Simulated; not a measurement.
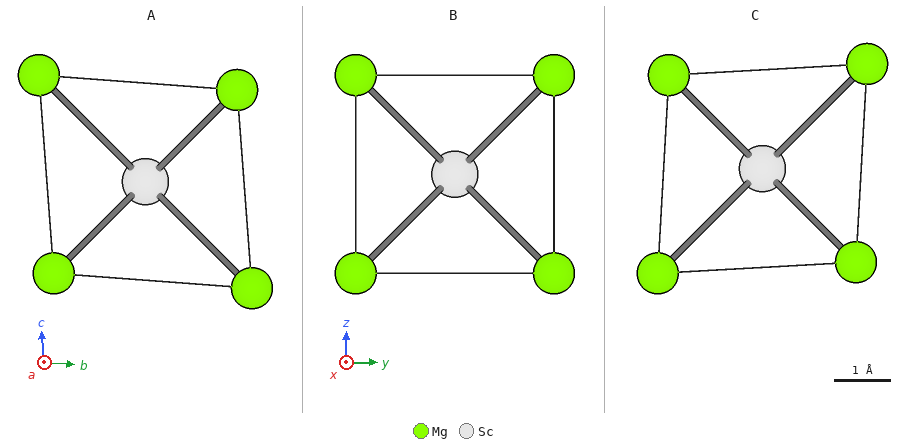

A scan of a crystal of MgSc (Pm-3m) along one coordinate. x, y and z are the Cartesian axes of the input. A ball-and-stick model of the cell of the calculation, seen along the a axis.

Level of theory: DFT LDA, scalar-relativistic, plane waves, PAW. Settings: plane-wave cutoff 420 eV; k-point mesh 14 × 14 × 14; occupations gaussian; smearing width 0.15 eV; no spin polarisation. Energies (free energies at the smearing named) are counted from the cell as listed in its source, which wasn't relaxed.

> What is being scanned?

The cell is strained in shear in the yz plane, with the atoms kept at their fractional coordinates. In the frames the strain is −0.15 (A), 0.00 (B), 0.1125 (C). Their energies are 74.6 meV/atom, 0.0 meV/atom, 42.2 meV/atom.

Run times: 5 of the runs behind this (LDA single point; inputs of 2 atoms) needed 4.8 to 18 s of wall time each (median 15 s), on one thread (processor not recorded). The program was a development build.
